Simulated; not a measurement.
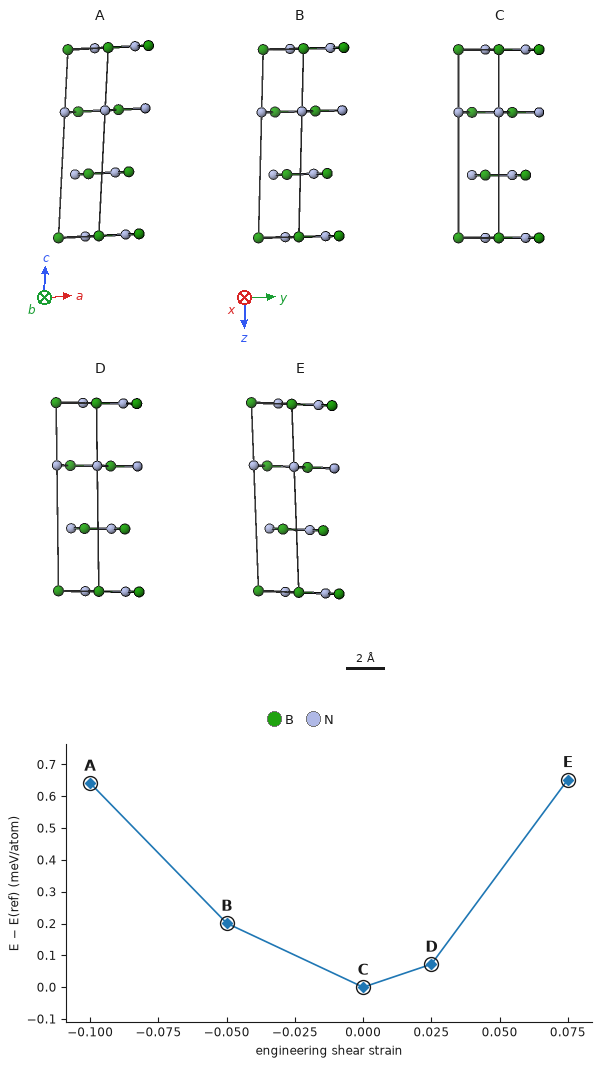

Solid BN (R3m): the cell is strained in shear in the yz plane, with the atoms kept at their fractional coordinates. x, y and z are the Cartesian axes of the input. The lettered frames are marked on the plot. Style: ball-and-stick. Shown: the conventional cell (3 times the calculation's cell), repeated 2 × 2 × 1 with one cell outlined, along the b axis. Lengths and directions refer to the drawn axes.

Computed with DFT PBE+D3(BJ), scalar-relativistic, plane waves, PAW. Settings: plane-wave cutoff 420 eV; k-point mesh 12 × 12 × 12; occupations gaussian; smearing width 0.05 eV; no spin polarisation. Energies (free energies at the smearing named) are counted from the cell as listed in its source, which wasn't relaxed.

Question: Describe the profile.

Answer: The lowest computed point lies at the strain 0.00 (0.00 meV/atom). The end points stand at 0.64 meV/atom (−0.10) and 0.65 meV/atom (0.075). The unrelaxed reference is under a pressure of 0.9 GPa. The distortion takes the space group from R3m to Cm. At the strain −0.10 the cell of the drawing goes a 2.502 → 2.505 Å, c 10.119 → 10.131 Å, β 90.0° → 85.0°.

The computed points:

| engineering shear strain | E − E(ref) (meV/atom) |
| --- | --- |
| −0.100 | 0.64 |
| −0.050 | 0.20 |
| 0.000 | 0.00 |
| 0.025 | 0.07 |
| 0.075 | 0.65 |

Run times: 5 of the runs behind this (PBE+D3(BJ) single point; inputs of 2 atoms) took 2.6 to 6.1 s of wall time each (median 6 s), on one thread (processor not recorded). Launch command: `dft run input.yaml --threads 1 --pin off --max-ram 1228MiB --backend cpu --events-out ev --progress --plain --runs-dir out`. The program was a development build.
